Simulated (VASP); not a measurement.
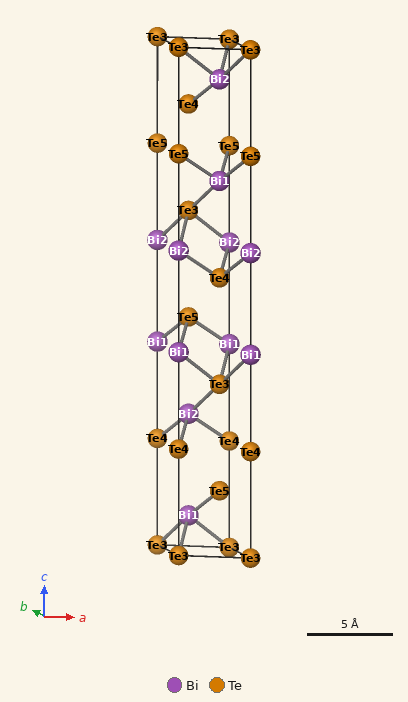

The starting structure (ball-and-stick view of the cell 3 times as large as that of the calculation, set on its symmetry axes, seen slightly off an axis; atoms are numbered from 1 in the order of the input). Near neighbours in the crystal (not all of them lie inside the picture): Bi has 6 Te at 3.07 to 3.25 Å; Te has 6 Bi at 3.25 Å; Te has 3 Bi at 3.07 Å.

## Bi2Te3: geometry relaxation

- system: Bi2Te3 (R-3m, 5 atoms in the cell)
- method: Kohn-Sham DFT of a periodic cell, r2SCAN, VASP PAW PBE potentials, recommended (VASP 6.6.1)

The structure derives from an entry of the Crystallography Open Database. The run did not end well.

### INCAR
```
SYSTEM = Bi2Te3
PREC     = Accurate       ! precision mode
ENCUT    = 600            ! plane-wave cutoff, eV
EDIFF    = 1E-6           ! SCF threshold, eV
ISMEAR   = 0              ! smearing method
SIGMA    = 0.03           ! smearing width, eV
LREAL    = .False.        ! projectors in reciprocal space
LASPH    = .True.         ! aspherical terms in the spheres
NELM     = 80             ! most SCF steps
ALGO     = Normal         ! electronic algorithm
ISIF     = 3              ! what is computed and relaxed
LWAVE    = .False.        ! write WAVECAR
LCHARG   = .False.        ! write CHGCAR
METAGGA  = R2SCAN         ! meta-GGA
LMIXTAU  = .True.       
IBRION   = 2              ! ionic algorithm
NSW      = 90             ! ionic steps
EDIFFG   = -0.01          ! ionic threshold
PSTRESS  = 40.0
```

### KPOINTS
```
regular mesh
0
Gamma
  9 9 7
  0 0 0
```

### POSCAR
```
Bi2Te3
1.0
    2.1930000000      1.2661291403     10.1656666667
   -2.1930000000      1.2661291403     10.1656666667
    0.0000000000     -2.5322582807     10.1656666667
Bi Te
2 3
Direct
    0.4000000000      0.4000000000      0.4000000000
    0.6000000000      0.6000000000      0.6000000000
    0.0000000000      0.0000000000      0.0000000000
    0.2095000000      0.2095000000      0.2095000000
    0.7905000000      0.7905000000      0.7905000000
```

Hardware: 1 thread of Intel Xeon (Granite Rapids), 64 GiB of memory available, shared host.

Command:
```bash
cat potpaw_PBE.64/Bi_d/POTCAR potpaw_PBE.64/Te/POTCAR > POTCAR
mpirun -np 1 vasp_std > vasp.out
```

### OSZICAR
```
N       E                     dE             d eps       ncg     rms          rms(c)
DAV:   1     0.294101293228E+03    0.29410E+03   -0.24340E+04  8960   0.190E+03
DAV:   2    -0.148242729630E+03   -0.44234E+03   -0.43195E+03  9348   0.452E+02
DAV:   3    -0.201715796256E+03   -0.53473E+02   -0.50789E+02 11548   0.163E+02
DAV:   4    -0.204331691335E+03   -0.26159E+01   -0.25782E+01 10348   0.353E+01
DAV:   5    -0.204467598757E+03   -0.13591E+00   -0.13557E+00 13124   0.826E+00    0.689E+00
DAV:   6    -0.200159193676E+03    0.43084E+01   -0.23271E+00 11232   0.207E+01    0.551E+00
DAV:   7    -0.193487540716E+03    0.66717E+01   -0.17519E+00  9172   0.102E+01    0.186E+00
DAV:   8    -0.194156196460E+03   -0.66866E+00   -0.15655E+00  9888   0.899E+00    0.847E-01
DAV:   9    -0.194389610337E+03   -0.23341E+00   -0.31742E-01  9608   0.386E+00    0.881E-01
DAV:  10    -0.194397436210E+03   -0.78259E-02   -0.19558E-02 10880   0.820E-01    0.679E-01
DAV:  11    -0.194474529074E+03   -0.77093E-01   -0.36294E-02  9732   0.155E+00    0.621E-01
DAV:  12    -0.194478449755E+03   -0.39207E-02   -0.82407E-02  9272   0.195E+00    0.217E-01
DAV:  13    -0.194497456885E+03   -0.19007E-01   -0.20809E-02 10744   0.994E-01    0.248E-01
DAV:  14    -0.194501070413E+03   -0.36135E-02   -0.14791E-03  9944   0.214E-01    0.286E-01
DAV:  15    -0.194481527156E+03    0.19543E-01   -0.27169E-03  9768   0.389E-01    0.444E-01
```

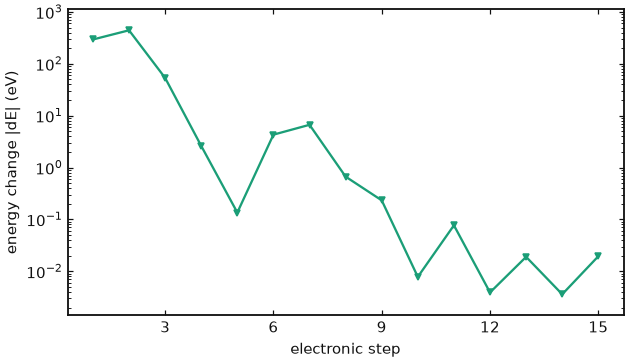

Convergence of the self-consistent field: energy change |dE| against the electronic step. It takes 15 electronic steps. The density is held fixed in the first few steps, and dE rises again when its update begins.

### Parts of OUTCAR
```
SYSTEM = Bi2Te3
   PREC = Accurate
   ENCUT = 600
   EDIFF = 1E-6
   ISMEAR = 0
   LREAL = .False.
   LASPH = .True.
   NELM = 80
   ISIF = 3
   METAGGA = R2SCAN
   IBRION = 2
   NSW = 90
   EDIFFG = -0.01
   PSTRESS = 40.0

 ion  position               nearest neighbor table
   1  0.400  0.400  0.400-   5 3.07   5 3.07   5 3.07   3 3.25   3 3.25   3 3.25
   2  0.600  0.600  0.600-   4 3.07   4 3.07   4 3.07   3 3.25   3 3.25   3 3.25
   3  0.000  0.000  0.000-   2 3.25   1 3.25   2 3.25   2 3.25   1 3.25   1 3.25
   4  0.209  0.209  0.209-   2 3.07   2 3.07   2 3.07   5 3.64   5 3.64   5 3.64
   5  0.791  0.791  0.791-   1 3.07   1 3.07   1 3.07   4 3.64   4 3.64   4 3.64

  LATTYP: Found a trigonal (rhomboedric) cell.
 ALAT       =    10.4763118882
 COS(alpha) =     0.9123624111

  Lattice vectors:

 A1 = (   2.1930000000,   1.2661291403,  10.1656666667)
 A2 = (  -2.1930000000,   1.2661291403,  10.1656666667)
 A3 = (   0.0000000000,  -2.5322582807,  10.1656666667)

Analysis of symmetry for initial positions (statically):
=====================================================================
 Subroutine PRICEL returns:
 Original cell was already a primitive cell.

 Routine SETGRP: Setting up the symmetry group for a
 trigonal (rhombohedral) supercell.

 Subroutine GETGRP returns: Found 12 space group operations
 (whereof 12 operations were pure point group operations)
 out of a pool of 12 trial point group operations.

The static configuration has the point symmetry D_3d.

Analysis of symmetry for dynamics (positions and initial velocities):
=====================================================================
 Subroutine PRICEL returns:
 Original cell was already a primitive cell.

 Routine SETGRP: Setting up the symmetry group for a
 trigonal (rhombohedral) supercell.

 Subroutine GETGRP returns: Found 12 space group operations
 (whereof 12 operations were pure point group operations)
 out of a pool of 12 trial point group operations.

The dynamic configuration has the point symmetry D_3d.

 Subroutine INISYM returns: Found 12 space group operations
 (whereof 12 operations are pure point group operations),
 and found     1 'primitive' translations

----------------------------------------------------------------------------------------

                                     Primitive cell

  volume of cell :     169.3572

  direct lattice vectors                    reciprocal lattice vectors
     2.193000000  1.266129140 10.165666667     0.227998176  0.131634808  0.032790111
    -2.193000000  1.266129140 10.165666667    -0.227998176  0.131634808  0.032790111
     0.000000000 -2.532258281 10.165666667     0.000000000 -0.263269617  0.032790111

  length of vectors
    10.476311888 10.476311888 10.476311888     0.265303755  0.265303755  0.265303755

  position of ions in fractional coordinates (direct lattice)
     0.400000000  0.400000000  0.400000000
     0.600000000  0.600000000  0.600000000
     0.000000000  0.000000000  0.000000000
     0.209500000  0.209500000  0.209500000
     0.790500000  0.790500000  0.790500000

  ion indices of the primitive-cell ions
   primitive index   ion index
                 1           1
                 2           2
                 3           3
                 4           4
                 5           5

----------------------------------------------------------------------------------------

 KPOINTS: regular mesh

Automatic generation of k-mesh.
 Grid dimensions read from file:
 generate k-points for:    9    9    7

 Generating k-lattice:

  Cartesian coordinates                     Fractional coordinates (reciprocal lattice)
     0.025333131  0.014626090  0.003643346     0.111111111  0.000000000  0.000000000
    -0.025333131  0.014626090  0.003643346     0.000000000  0.111111111  0.000000000
     0.000000000 -0.037609945  0.004684302     0.000000000  0.000000000  0.142857143

  Length of vectors
     0.029478195  0.029478195  0.037900536

  Shift w.r.t. Gamma in fractional coordinates (k-lattice)
     0.000000000  0.000000000  0.000000000

 -----------------------------------------------------------------------------
|                                                                             |
|           W    W    AA    RRRRR   N    N  II  N    N   GGGG   !!!           |
|           W    W   A  A   R    R  NN   N  II  NN   N  G    G  !!!           |
|           W    W  A    A  R    R  N N  N  II  N N  N  G       !!!           |
|           W WW W  AAAAAA  RRRRR   N  N N  II  N  N N  G  GGG   !            |
|           WW  WW  A    A  R   R   N   NN  II  N   NN  G    G                |
|           W    W  A    A  R    R  N    N  II  N    N   GGGG   !!!           |
|                                                                             |
|     Your reciprocal lattice and k-lattice belong to different lattice       |
|     classes:                                                                |
|                                                                             |
|        The reciprocal lattice is rhombohedral (trigonal),                   |
|        whereas your k-lattice is base-centered monoclinic.                  |
|                                                                             |
|     Results are often still useful ...                                      |
|                                                                             |
 -----------------------------------------------------------------------------

 WARNING: IBZKPT: internal override: KBLOWUP is changed to .FALSE.
      ... skipping the blow-up phase ...

 Subroutine IBZKPT returns following result:
 ===========================================

 Found    160 irreducible k-points:

 Following reciprocal coordinates:
            Coordinates               Weight
  0.000000  0.000000  0.000000      1.000000
  0.111111  0.000000  0.000000      4.000000
  0.222222  0.000000  0.000000      4.000000
  0.333333  0.000000  0.000000      4.000000
  0.444444  0.000000  0.000000      4.000000
  0.111111  0.111111  0.000000      2.000000
  0.222222  0.111111 -0.000000      4.000000
  0.333333  0.111111  0.000000      4.000000
  0.444444  0.111111 -0.000000      4.000000
 -0.444444  0.111111 -0.000000      4.000000
 -0.333333  0.111111 -0.000000      4.000000
 -0.222222  0.111111  0.000000      4.000000
 -0.111111  0.111111  0.000000      2.000000
  0.222222  0.222222  0.000000      2.000000
  0.333333  0.222222  0.000000      4.000000
  0.444444  0.222222 -0.000000      4.000000
 -0.444444  0.222222  0.000000      4.000000
 -0.333333  0.222222 -0.000000      4.000000
 -0.222222  0.222222  0.000000      2.000000
  0.333333  0.333333  0.000000      2.000000
  0.444444  0.333333  0.000000      4.000000
 -0.444444  0.333333  0.000000      4.000000
 -0.333333  0.333333  0.000000      2.000000
  0.444444  0.444444  0.000000      2.000000
 [... further k-points ...]
   k-points           NKPTS =    160   k-points in BZ     NKDIM =    160   number of bands    NBANDS=     28
   number of dos      NEDOS =    301   number of ions     NIONS =      5
   total plane-waves  NPLWV = 592704
   dimension x,y,z NGX =    84 NGY =   84 NGZ =   84
   dimension x,y,z NGXF=   168 NGYF=  168 NGZF=  168
   ions per type =               2   3
   NGX,Y,Z   is equivalent  to a cutoff of  13.33, 13.33, 13.33 a.u.
   NGXF,Y,Z  is equivalent  to a cutoff of  26.66, 26.66, 26.66 a.u.
 SYSTEM =  Bi2Te3
   PREC   = accura    normal or accurate (medium, high low for compatibility)
   ISTART =      0    job   : 0-new  1-cont  2-samecut
   ICHARG =      2    charge: 1-file 2-atom 10-const
   ISPIN  =      1    spin polarized calculation?
   LNONCOLLINEAR =      F non collinear calculations
   LSORBIT =      F    spin-orbit coupling
   LASPH  =      T    aspherical Exc in radial PAW
   ENCUT  =  600.0 eV  44.10 Ry    6.64 a.u.  20.92 20.92 20.92*2*pi/ulx,y,z
   NELM   =     80;   NELMIN=  2; NELMDL= -5     # of ELM steps
   EDIFF  = 0.1E-05   stopping-criterion for ELM
   LREAL  =      F    real-space projection
   EDIFFG = -.1E-01   stopping-criterion for IOM
   NSW    =     90    number of steps for IOM
   IBRION =      2    ionic relax: 0-MD 1-quasi-New 2-CG
   NFREE  =      1    steps in history (QN), initial steepest desc. (CG)
   ISIF   =      3    stress and relaxation
   ISYM   =      2    0-nonsym 1-usesym 2-fastsym
   POTIM  = 0.5000    time-step for ionic-motion
   TEBEG  =    0.0;   TEEND  =   0.0 temperature during run
   PSTRESS=   40.0 pullay stress
   NELECT =      48.0000    total number of electrons
   NUPDOWN=      -1.0000    fix difference up-down
   EMIN   =  10.00;   EMAX   =-10.00  energy-range for DOS
   EFERMI =   0.00;   METHOD = LEGACY
   ISMEAR =     0;   SIGMA  =   0.03  broadening in eV -4-tet -1-fermi 0-gaus
   EFERMI_NEDOS =   21; number of points for ismear=-14 and -15
   IALGO  =     38    algorithm
   IMIX   =      4    mixing-type and parameters
     AMIX     =   0.40;   BMIX     =  1.00
     AMIX_MAG =   1.60;   BMIX_MAG =  1.00
  volume/ion in A,a.u.               =      33.87       228.58
  Fermi-wavevector in a.u.,A,eV,Ry     =   1.075360  2.032136 15.733774  1.156400
  Thomas-Fermi vector in A             =   2.211215
   LORBIT       =      0    0 simple, 1 ext, 2 COOP (PROOUT), +10 PAW based schemes
   METAGGA = R2SCAN    functional components
   LHFCALC =     F    Hartree Fock is set to
   AEXX    =    0.0000 exact exchange contribution
   IVDW    =     0    specifies the selected vdW correction
   LEPSILON=     F    determine dielectric tensor
   LRPA    =     F    only Hartree local field effects (RPA)
 conjugate gradient relaxation of ions
 non-spin polarized calculation
 Gauss-broadening in eV      SIGMA  =   0.03
  energy-cutoff  :      600.00
  volume of cell :      169.36
 maximum number of plane-waves:      5674
   NGX = 41   NGY = 41   NGZ = 41

 number of electron      48.0000002 magnetization

 Free energy of the ion-electron system (eV)
  ---------------------------------------------------
  ext. energy  EPLUGINS =         0.00000000
  ---------------------------------------------------
  free energy    TOTEN  =      -194.48152716 eV

  energy without entropy =     -194.48152716  energy(sigma->0) =     -194.48152716
```

### Outcome

- outcome: stopped at the time limit
- space group (tolerance 0.01 Å): R-3m (166)
- wall time: 3.4 h

### Diagnosis

The run was cut off by its time limit, so the output is incomplete.
